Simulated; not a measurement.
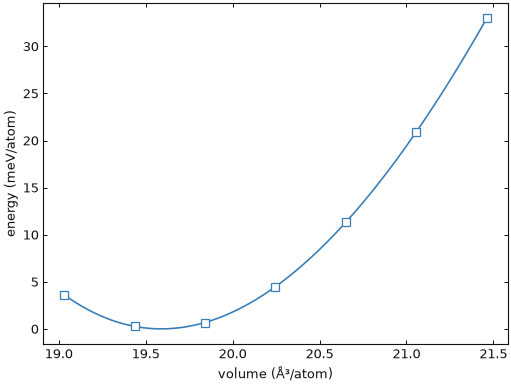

The picture above shows the energy against volume for MgSe, space group Fm-3m (No. 225).

Cell as given: a = 3.854 Å, b = 3.854 Å, c = 3.854 Å, α = 60.00°, β = 60.00°, γ = 60.00°; 2 atoms.

Calculation: plane-wave DFT, no spin polarisation; energies at scaled volumes of the given cell, shape and fractions fixed, counted from the fit's minimum, third-order Birch-Murnaghan fit. Level: LDA.

```json
{"setting": "k mesh", "value": "8×8×8"}
{"setting": "occupations", "value": "Fermi–Dirac"}
{"setting": "smearing width", "value": "0.05 eV"}
{"setting": "potentials", "value": "built-in PAW"}
{"setting": "wave cutoff", "value": "420 eV"}
{"setting": "density cutoff", "value": "1680 eV"}
```

This calculation gives: equilibrium volume 19.59 Å³/atom and bulk modulus 69.1 GPa.

Now the level changes from LDA to HSE06. The second calculation uses k mesh 6×6×6. How do these quantities change?

The equilibrium volume rises from 19.59 to 20.41 Å³/atom (+4.2 %) and the bulk modulus falls from 69.1 to 66.2 GPa (−4.2 %).

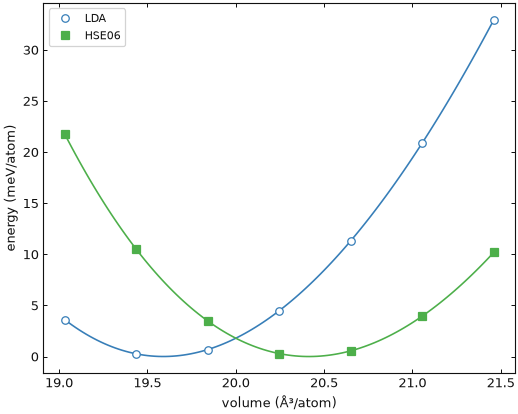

The two results together.

V0 and the bulk modulus come from third-order Birch–Murnaghan fits.

Time and hardware: 16 timed runs behind this (inputs of 2 atoms) took 1.3 s to 1.8 min of wall time each (median 13 s), on 1 to 2 threads of AMD EPYC 7R13 (Zen 3) or Intel Xeon at 2.3 GHz, plus one NVIDIA H100 GPU for 7 of the runs. The hosts were shared with other jobs. The program was a development build.
